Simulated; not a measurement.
The coordinates of a crystal:

```cif
data_structure
_symmetry_space_group_name_H-M 'P 1'
_symmetry_Int_Tables_number 1
_cell_length_a 5.4355
_cell_length_b 5.4355
_cell_length_c 5.4355
_cell_angle_alpha 90.000
_cell_angle_beta 90.000
_cell_angle_gamma 90.000
_cell_volume 160.59
loop_
_atom_site_label
_atom_site_type_symbol
_atom_site_fract_x
_atom_site_fract_y
_atom_site_fract_z
_atom_site_occupancy
Fe1 Fe 0.00000 0.00000 0.00000 1
Fe2 Fe 0.25000 0.25000 0.75000 1
Fe3 Fe 0.25000 0.75000 0.25000 1
Fe4 Fe 0.75000 0.25000 0.25000 1
Fe5 Fe 0.25000 0.25000 0.25000 1
Co1 Co 0.50000 0.00000 0.00000 1
Co2 Co 0.00000 0.00000 0.50000 1
Co3 Co 0.00000 0.50000 0.00000 1
Fe6 Fe 0.50000 0.50000 0.50000 1
Fe7 Fe 0.75000 0.75000 0.25000 1
Fe8 Fe 0.75000 0.25000 0.75000 1
Fe9 Fe 0.25000 0.75000 0.75000 1
Fe10 Fe 0.75000 0.75000 0.75000 1
Co4 Co 0.00000 0.50000 0.50000 1
Co5 Co 0.50000 0.50000 0.00000 1
Co6 Co 0.50000 0.00000 0.50000 1
```

### Characterise the structure given above.

The structure is one of Fe5Co3. It is body-centred cubic, space group Im-3m (No. 229). It has 16 atoms to the cell (10 Fe, 6 Co). Around each Co lie eight Fe in a cubic arrangement at 2.35 Å. Fe takes two kinds of site: 2a with eight Fe in a cubic arrangement at 2.35 Å; 8c with six Co and two Fe in a cubic arrangement (2.35 Å to Co, 2.35 Å to Fe). Some metal-metal contacts may not be counted. The bonds build a three-dimensional framework.

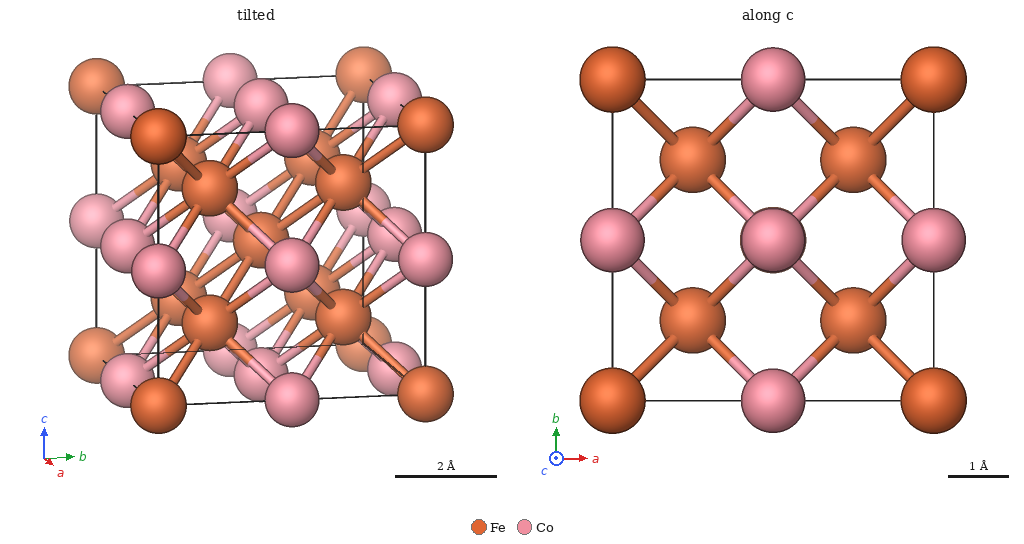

Crystal structure, ball-and-stick style, seen slightly off an axis and along the c axis. The wireframe shows the conventional unit cell.

The initial geometry was a structure listed in the Materials Project. The cell was then strained or its atoms displaced on purpose. It went into a calculation with the program.

At this level of theory the cell isn't at rest (compressed, at 25 GPa), so its distances can differ from those at equilibrium, the more so the softer the solid.

The PBEsol single point behind this (8 atoms in its input) took 46 s (wall time) on 2 threads of Intel Xeon Platinum 8375C (Ice Lake), with a peak memory of 0.87 GiB. Launch command: `dft run input.yaml --threads 2 --pin off --max-ram 5120MiB --backend cpu --events-out ev --progress --plain --runs-dir out`. The host was shared, and the program was a development build.
